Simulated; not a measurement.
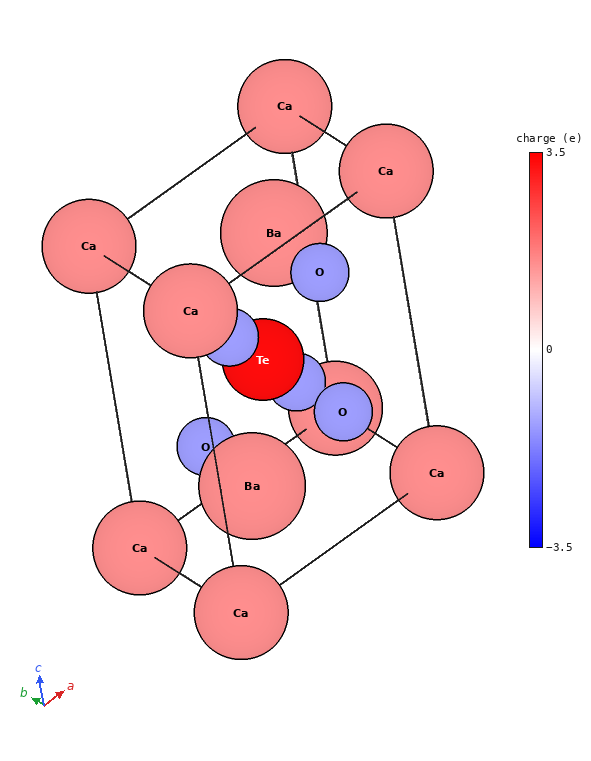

Structure drawing (spheres-only), viewed slightly off an axis. The lines enclose the simulation cell; boundary atoms appear with their images. The atoms of this Ba2CaTeO6 cell are coloured by their Bader charge.

Run with an electronic-structure code, DFT, PAW plane waves, PBE and these settings: a cutoff energy of 420 eV, Brillouin-zone sampling on a 6×6×6 mesh, cold smearing of 0.043 eV, no spin polarisation.

Q: Which atoms are positive and which negative?

A: Most positive: Te; most negative: O. Charges: about Ba +1.5 e; Ca +1.5 e; Te +3.3 e; O -1.3 e.

Provenance: a structure as deposited in the Crystallography Open Database, scaled to 97.9 % of the listed volume; not relaxed. It was run through an electronic-structure code as a DFT input.

At this level of theory the cell isn't at rest (compressed, at 9 GPa), so its distances can differ from those at equilibrium, the more so the softer the solid.

The run behind this (10 atoms in its input) took 2.2 min on one thread (processor not recorded). The program was a development build.
